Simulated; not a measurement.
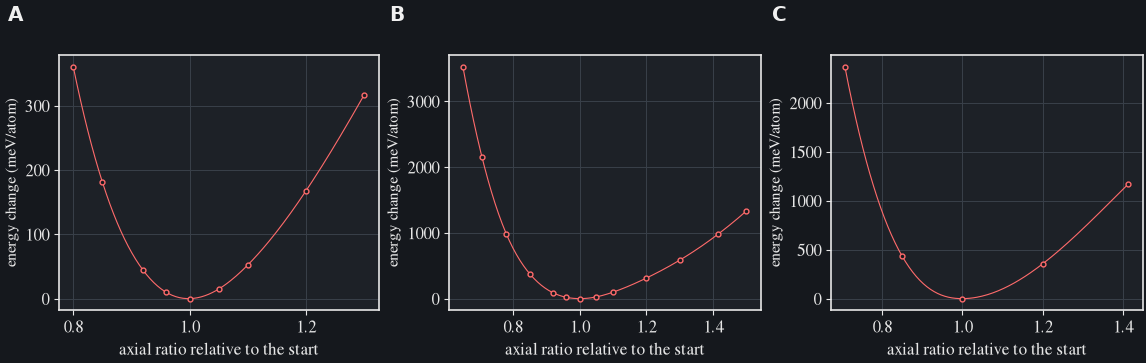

Each panel shows the energy change against relative axial ratio for one of these solids: Ge, Cmmm (No. 65), 19.6 Å³/atom, path axial; HfN, Fm-3m (No. 225), 11.5 Å³/atom, path tetragonal; WC, Fm-3m (No. 225), 10.3 Å³/atom, path tetragonal.

Calculation: deformation of a crystal at fixed volume, lengths along the axis scaled against those across it, fractional coordinates fixed, by plane-wave density functional theory with PAW datasets, free energies less that of the undisturbed cell, pressure positive in compression; scalar-relativistic. Level: PBEsol, no spin polarisation.

Question: Match the panels to the solids.

Answer: A is Ge (energy change from 0 meV/atom to 360 meV/atom); B is HfN (energy change from 0 meV/atom to 3527 meV/atom); C is WC (energy change from 0 meV/atom to 2369 meV/atom).

For Ge, limits of the calculation: reference crystal is not relaxed; the atomic fractions, and in a volume scan the shape, are frozen while scaling, which makes layered, chain and framework solids too stiff.

For HfN, limits of the calculation: atoms far too close at some points of the scan; no spin polarisation, a magnetic state may lie lower; reference crystal is not relaxed.

Run times: 27 of the runs behind this (PBEsol single point) needed 8.5 to 39 s of wall time each (median 18 s), on one thread of Arm Neoverse V1. Launch command: `dft run input.yaml --threads 1 --pin off --max-ram 2560MiB --backend cpu --events-out ev --progress --plain --runs-dir out`. The hosts were shared with other jobs. The program was a development build.
